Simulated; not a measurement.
# What a change does: band-structure calculation on W

System: W (Im-3m, 1 atom in the cell).
Method of run 1: DFT, PBE, all-electron LAPW, spin-orbit coupling, Ueff = 3 eV on W d.

The structure derives from an entry of the Crystallography Open Database. Text and figures count atoms from 1; the logs count them from 0 in places.

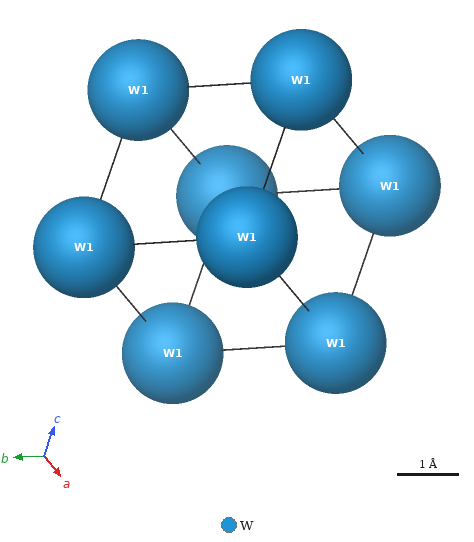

Figure 1. The structure as given in the input (spheres-only view of the cell of the calculation, seen at an oblique angle; atoms are numbered from 1 in the order of the input).

Input file, run 1:
```yaml
crystal:
  lattice:
    - [-1.5973, 1.5973, 1.5973]
    - [1.5973, -1.5973, 1.5973]
    - [1.5973, 1.5973, -1.5973]
  atoms:
    - { symbol: W, position: [0.0, 0.0, 0.0] }
kpoints:
  mp_grid: { grid: [14, 14, 14] }
  band_path:
    path:
      - [0.0, 0.0, 0.0]
      - [0.5, -0.5, 0.5]
      - [0.0, 0.0, 0.5]
      - [0.0, 0.0, 0.0]
      - [0.25, 0.25, 0.25]
      - [0.5, -0.5, 0.5]
      - [0.25, 0.25, 0.25]
      - [0.0, 0.0, 0.5]
    npoints: 5
scf:
  occupations: { method: fermi_dirac, width: 0.03 }
  mixing: { algorithm: broyden, beta: 0.2 }
hamiltonian:
  xc: pbe
  pseudopotentials: { kind: all_electron, lapw: { basis_error: 0.001 } }
  hubbard: { sites: [{ species: W, l: d, u_eff: 3.0 }], double_counting: fll }
output:
  forces: true
  stress: true
  eigenvalues: true
magnetization:
  noncollinear: true
  spin_orbit: true
```

Launched with:
```bash
dft run input.yaml --threads 1 --pin off --max-ram 2048MiB --backend cpu --events-out ev --progress --plain --runs-dir out
```

Hardware: 1 thread of Arm Neoverse V1, 24 GiB of memory available, shared host.

Output, shortened to warnings, some set-up lines, iterations and results (run 1):
```
Basis set: ecut = 279.98020525771807 eV, 177 PW (Γ), exchange–correlation at level 2
Symmetry: 48 space group operations + 48 with time reversal
k-points: 104 of 2744
Initial density: superposition of atomic densities (chi_scale 0.1, normalization cell)
[...]
SCF iter   1: F=—  HF=-439835.796079 eV  |F-HF|=—  |Δ(HF+E_count)|=         —  Δρ=3.61e-2  dr2=1.13e-1  dr2_m=0.00e0 (ungated)  ethr=2.56e-4  |M|=0.00e0 ∫|m|=0.00e0 μB  …
SCF iter   2: F=—  HF=-439835.766608 eV  |F-HF|=—  |Δ(HF+E_count)|=   2.95e-2  Δρ=2.89e-2  dr2=7.39e-2  dr2_m=0.00e0 (ungated)  ethr=2.56e-4  |M|=0.00e0 ∫|m|=0.00e0 μB  …
SCF iter   3: F=—  HF=-439835.836312 eV  |F-HF|=—  |Δ(HF+E_count)|=   6.97e-2  Δρ=1.43e-2  dr2=2.04e-2  dr2_m=0.00e0 (ungated)  ethr=1.68e-4  |M|=0.00e0 ∫|m|=0.00e0 μB  …
SCF iter   4: F=—  HF=-439835.894268 eV  |F-HF|=—  |Δ(HF+E_count)|=   5.80e-2  Δρ=7.36e-3  dr2=5.94e-3  dr2_m=0.00e0 (ungated)  ethr=4.63e-5  |M|=0.00e0 ∫|m|=0.00e0 μB  …
SCF iter   5: F=—  HF=-439835.911190 eV  |F-HF|=—  |Δ(HF+E_count)|=         —  Δρ=2.78e-3  dr2=1.06e-3  dr2_m=0.00e0 (ungated)  ethr=1.35e-5  |M|=0.00e0 ∫|m|=0.00e0 μB  …
SCF iter   6: F=—  HF=-439835.911042 eV  |F-HF|=—  |Δ(HF+E_count)|=   1.48e-4  Δρ=2.52e-3  dr2=8.36e-4  dr2_m=0.00e0 (ungated)  ethr=2.42e-6  |M|=0.00e0 ∫|m|=0.00e0 μB  …
SCF iter   7: F=—  HF=-439835.912064 eV  |F-HF|=—  |Δ(HF+E_count)|=   1.02e-3  Δρ=8.06e-4  dr2=1.08e-4  dr2_m=0.00e0 (ungated)  ethr=1.90e-6  |M|=0.00e0 ∫|m|=0.00e0 μB  …
SCF iter   8: F=—  HF=-439835.912052 eV  |F-HF|=—  |Δ(HF+E_count)|=   1.29e-5  Δρ=5.83e-4  dr2=4.99e-5  dr2_m=0.00e0 (ungated)  ethr=2.46e-7  |M|=0.00e0 ∫|m|=0.00e0 μB  …
SCF iter   9: F=—  HF=-439835.912093 eV  |F-HF|=—  |Δ(HF+E_count)|=   4.09e-5  Δρ=2.48e-4  dr2=9.22e-6  dr2_m=0.00e0 (ungated)  ethr=1.13e-7  |M|=0.00e0 ∫|m|=0.00e0 μB  …
SCF iter  10: F=—  HF=-439835.912093 eV  |F-HF|=—  |Δ(HF+E_count)|=   3.44e-8  Δρ=1.11e-4  dr2=1.34e-6  dr2_m=0.00e0 (ungated)  ethr=2.10e-8  |M|=0.00e0 ∫|m|=0.00e0 μB  …
SCF iter  11: F=—  HF=-439835.912095 eV  |F-HF|=—  |Δ(HF+E_count)|=   2.29e-6  Δρ=5.39e-5  dr2=4.31e-7  dr2_m=0.00e0 (ungated)  ethr=3.04e-9  |M|=0.00e0 ∫|m|=0.00e0 μB  …
SCF iter  12: F=—  HF=-439835.912095 eV  |F-HF|=—  |Δ(HF+E_count)|=   1.84e-7  Δρ=2.80e-5  dr2=5.47e-8  dr2_m=0.00e0 (ungated)  ethr=9.80e-10  |M|=0.00e0 ∫|m|=0.00e0 μB  …
SCF iter  13: F=-439835.912095 eV  HF=-439835.912095 eV  |F-HF|=7.10e-9  |Δ(HF+E_count)|=   2.50e-7  Δρ=3.06e-6  dr2=6.93e-10  dr2_m=0.00e0 (ungated)  ethr=1.08e-11 (applied; …
SCF 1 converged in 13 iterations: F = -439835.912095 eV  dr2 = 6.93e-10
NSCF: frozen V_eff on 36 k-points
WARN: this state was not checked for a lower one beside it: the run's test of it (scf.lower_state_search) could not run behind this SCF: none is made under non-collinear spin (noncollinear)
SCF converged after 13 iterations
Magnetization: |M| = 0.0000 μB,  M = (+0.0000, +0.0000, +0.0000) μB
Absolute magnetization: 0.0000 μB (∫|m|)
  site 0: m = (+0.0000, +0.0000, +0.0000) μB, |m| = 0.0000 μB  (R = 1.38 Å)
Free energy (F): -439835.912095 eV
Harris-Foulkes:  -439835.912095 eV  (|F-HF|=7.10e-9)
Internal energy: -439835.910138 eV  (E = F + TS)
E sigma→0 (E₀):  -439835.911117 eV
Entropy (-TS):   -0.001957 eV (-1.957 meV/atom)
Fermi energy:    28.158681 eV
--- Per-component energies (eV) ---
  E_band       = -4405.948653
  E_kinetic    = 495318.929224
  E_xc         = -8854.397043
  E_hubbard    = 3.467320  (on-site DFT+U / exact-exchange correction)
  E_vhub       = -0.524863  (the Hubbard potential's part of the band-sum identity)
  E_electrostatic = -926303.909639  (all electrons and nuclei)
  E_smearing   = -0.001957  (= −TS)
  E_closure    = 0.000000  (closes the sum)
  E_atoms      = -439827.819147  (free atoms, spherical and without spin; not in F)
  Σ components = -439835.912095   (vs F -439835.912095, Δ=0.00e0)
  Basis errors (estimates in eV, not in F): energy 2.6e-4 per atom: plane waves 2.1e-4 (1.1e-4 summed), levels above the bands 5.2e-188, relativity 2.0e-7, radial functions 4.5e-5, core shells 1.8e-8; eigenvalues (radial functions only) 3.1e-6; not estimated: angular momenta, meshes, grids; target …
--- Hubbard shell moments (per corrected site; Tr N, ν in electrons; μ in μ_B) ---
  shell 0: Tr N=4.9730  μ_S=(+0.0000, -0.0000, -0.0000)  μ_L=(+0.0000, +0.0000, +0.0000)  μ=(+0.0000, -0.0000, -0.0000)  ν=0.2658 (axis n/a)
--- Forces (eV/Å), atoms counted from 1 ---
  atom   1  W     -0.00000000     0.00000000    -0.00000000
  max |Σ_I F_I| component: 4.48e-25 eV/Å
--- Stress (GPa, compression-positive) ---
        2.075820      -0.000000       0.000000
       -0.000000       2.075820       0.000000
        0.000000       0.000000       2.075820
  P = ⅓ Tr σ = 2.0758 GPa (20.758 kbar)
Occupation matrices written to [file]
```

The input of run 2 differs as follows (lines with − go, lines with + come):
```diff
-  mixing: { algorithm: broyden, beta: 0.2 }
-  hubbard: { sites: [{ species: W, l: d, u_eff: 3.0 }], double_counting: fll }
```

How does run 2 compare with run 1?

The total energies belong to different models, so their difference says nothing on which is more stable or more accurate. The pressure goes from 2.08 to −2.19 GPa. The SCF takes 8 iterations against 13.

Output, shortened to warnings, some set-up lines, iterations and results (run 2):
```
Basis set: ecut = 279.98020525771807 eV, 177 PW (Γ), exchange–correlation at level 2
Symmetry: 48 space group operations + 48 with time reversal
k-points: 104 of 2744
Initial density: superposition of atomic densities (chi_scale 0.1, normalization cell)
[...]
SCF iter   1: F=—  HF=-439839.669374 eV  |F-HF|=—  |Δ(HF+E_count)|=         —  Δρ=3.50e-2  dr2=1.05e-1  dr2_m=0.00e0 (ungated)  ethr=2.37e-4  |M|=0.00e0 ∫|m|=0.00e0 μB  …
SCF iter   2: F=—  HF=-439839.523197 eV  |F-HF|=—  |Δ(HF+E_count)|=   1.46e-1  Δρ=2.48e-2  dr2=5.62e-2  dr2_m=0.00e0 (ungated)  ethr=2.37e-4  |M|=0.00e0 ∫|m|=0.00e0 μB  …
SCF iter   3: F=—  HF=-439839.474625 eV  |F-HF|=—  |Δ(HF+E_count)|=   4.86e-2  Δρ=1.17e-2  dr2=1.58e-2  dr2_m=0.00e0 (ungated)  ethr=1.28e-4  |M|=0.00e0 ∫|m|=0.00e0 μB  …
SCF iter   4: F=—  HF=-439839.472817 eV  |F-HF|=—  |Δ(HF+E_count)|=         —  Δρ=6.43e-3  dr2=5.87e-3  dr2_m=0.00e0 (ungated)  ethr=3.59e-5  |M|=0.00e0 ∫|m|=0.00e0 μB  …
SCF iter   5: F=—  HF=-439839.473870 eV  |F-HF|=—  |Δ(HF+E_count)|=   1.05e-3  Δρ=1.94e-3  dr2=6.88e-4  dr2_m=0.00e0 (ungated)  ethr=1.33e-5  |M|=0.00e0 ∫|m|=0.00e0 μB  …
SCF iter   6: F=—  HF=-439839.473936 eV  |F-HF|=—  |Δ(HF+E_count)|=   6.60e-5  Δρ=4.86e-4  dr2=2.18e-5  dr2_m=0.00e0 (ungated)  ethr=4.95e-8  |M|=0.00e0 ∫|m|=0.00e0 μB  …
SCF iter   7: F=—  HF=-439839.473939 eV  |F-HF|=—  |Δ(HF+E_count)|=   2.84e-6  Δρ=1.06e-4  dr2=1.03e-6  dr2_m=0.00e0 (ungated)  ethr=4.95e-8  |M|=0.00e0 ∫|m|=0.00e0 μB  …
SCF iter   8: F=-439839.473939 eV  HF=-439839.473939 eV  |F-HF|=9.90e-10  |Δ(HF+E_count)|=   2.06e-7  Δρ=1.36e-5  dr2=1.45e-8  dr2_m=0.00e0 (ungated)  ethr=2.34e-9  …
SCF 1 converged in 8 iterations: F = -439839.473939 eV  dr2 = 1.45e-8
NSCF: frozen V_eff on 36 k-points
SCF converged after 8 iterations
Magnetization: |M| = 0.0000 μB,  M = (+0.0000, +0.0000, +0.0000) μB
Absolute magnetization: 0.0000 μB (∫|m|)
  site 0: m = (+0.0000, +0.0000, +0.0000) μB, |m| = 0.0000 μB  (R = 1.38 Å)
Free energy (F): -439839.473939 eV
Harris-Foulkes:  -439839.473939 eV  (|F-HF|=9.90e-10)
Internal energy: -439839.472164 eV  (E = F + TS)
E sigma→0 (E₀):  -439839.473051 eV
Entropy (-TS):   -0.001775 eV (-1.775 meV/atom)
Fermi energy:    28.263348 eV
--- Per-component energies (eV) ---
  E_band       = -4409.030118
  E_kinetic    = 495317.366105
  E_xc         = -8854.240675
  E_electrostatic = -926302.597593  (all electrons and nuclei)
  E_smearing   = -0.001775  (= −TS)
  E_closure    = 0.000000  (closes the sum)
  E_atoms      = -439827.819147  (free atoms, spherical and without spin; not in F)
  Σ components = -439839.473939   (vs F -439839.473939, Δ=0.00e0)
  Basis errors (estimates in eV, not in F): energy 2.6e-4 per atom: plane waves 2.1e-4 (1.1e-4 summed), levels above the bands 3.1e-186, relativity 2.1e-7, radial functions 4.4e-5, core shells 1.8e-8; eigenvalues (radial functions only) 3.1e-6; not estimated: angular momenta, meshes, grids; target …
--- Forces (eV/Å), atoms counted from 1 ---
  atom   1  W     -0.00000000    -0.00000000    -0.00000000
  max |Σ_I F_I| component: 7.32e-26 eV/Å
--- Stress (GPa, compression-positive) ---
       -2.194290       0.000000       0.000000
        0.000000      -2.194290       0.000000
        0.000000       0.000000      -2.194290
  P = ⅓ Tr σ = -2.1943 GPa (-21.943 kbar)
```

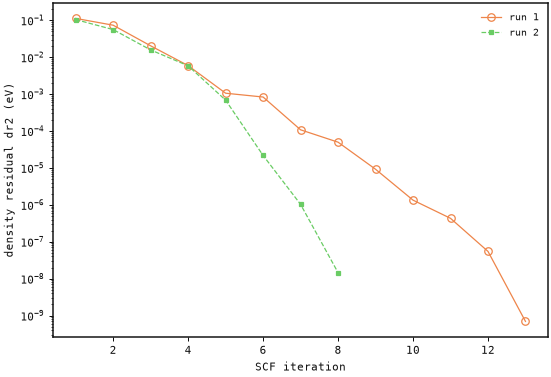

Figure 2. Convergence of the two runs: density residual dr2 against the SCF iteration. Run 1 takes 13 iterations in all, and run 2 takes 8.

The two runs side by side:

```tsv
quantity	run 1	run 2
outcome	converged	converged
free energy per atom (eV)	−439835.9121	−439839.4739
energy per atom, smearing taken to zero (eV)	−439835.9111	−439839.4731
net moment of the cell (μB)	0.00	0.00
absolute moment of the cell (μB)	0.00	0.00
pressure (GPa)	2.08	−2.19
largest force (eV/Å)	0.000	0.000
SCF iterations	13	8
irreducible k-points	104	104
plane waves at Γ	177	177
wall time (shared host)	3.9 min	2.8 min
```

For run 1: Warnings: no lower state was ruled out.
